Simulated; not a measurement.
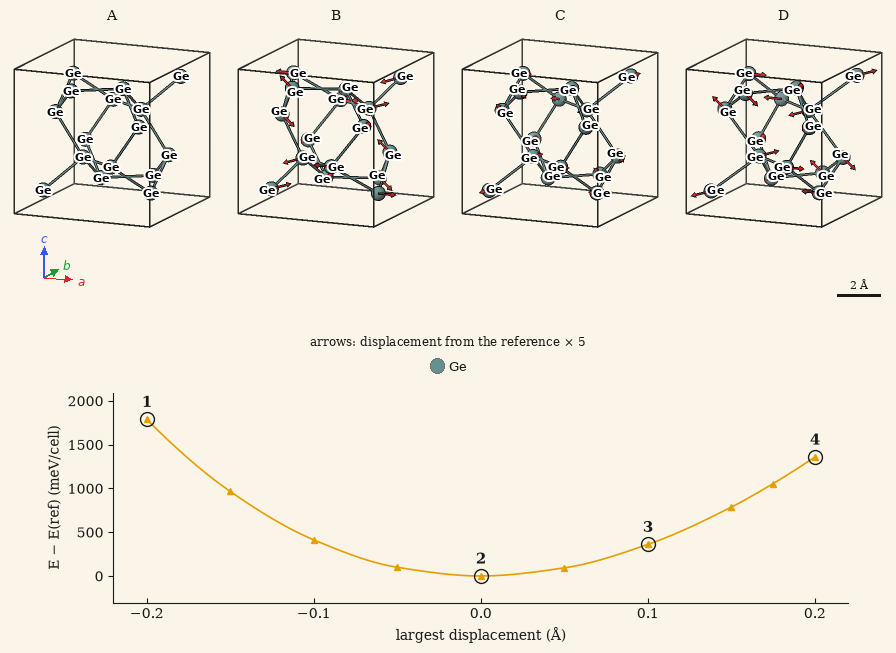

A crystal of Ge (Ia-3): a normal mode at the zone centre (one arbitrary combination within a set of 3 degenerate modes) is frozen in with the cell fixed, the amplitude being the largest displacement of an atom. The frames are shuffled; the numbered points of the plot belong to them. Style: ball-and-stick. Shown: the conventional cell (2 times the calculation's cell), slightly off an axis. Red arrows: displacements from the reference. Lengths and directions refer to the drawn axes.

Method: DFT PBEsol, scalar-relativistic, plane waves, PAW. Settings: plane-wave cutoff 420 eV; k-point mesh 8 × 8 × 8; occupations gaussian; smearing width 0.15 eV; no spin polarisation. Energies (free energies at the smearing named) are counted from the relaxed crystal.

Match the frames to the points.

Answer. Point 1 is frame B (the amplitude −0.20 Å, 1789 meV/cell); 2 is frame A (the amplitude 0.00 Å, 0 meV/cell); 3 is frame C (the amplitude 0.10 Å, 361 meV/cell); 4 is frame D (the amplitude 0.20 Å, 1358 meV/cell). The harmonic wavenumber of the mode is 202 cm⁻¹, a stable vibration. Of the computed points the lowest is at the amplitude 0.00 Å, 0 meV/cell. At the ends of the scan the energy is 1789 meV/cell (−0.20 Å) and 1358 meV/cell (0.20 Å). The well is lopsided: at ±0.200 Å the energy is 1.3 times higher on the negative side. At the highest point the shortest interatomic distance is 2.10 Å, against 2.45 Å in the reference.

Wall time of the runs, where recorded: PBEsol single point (10 runs, 8 atoms), 11 to 32 s each; PBEsol phonon run, 69 s. They ran on 2 threads of AMD EPYC 9R45 (Zen 5) or Arm Neoverse V2. Launch command: `dft run input.yaml --threads 2 --pin off --max-ram 5120MiB --backend cpu --events-out ev --progress --plain --runs-dir out`. The times give a sense of scale, and aren't a controlled comparison. The hosts were shared, and the program was a development build.
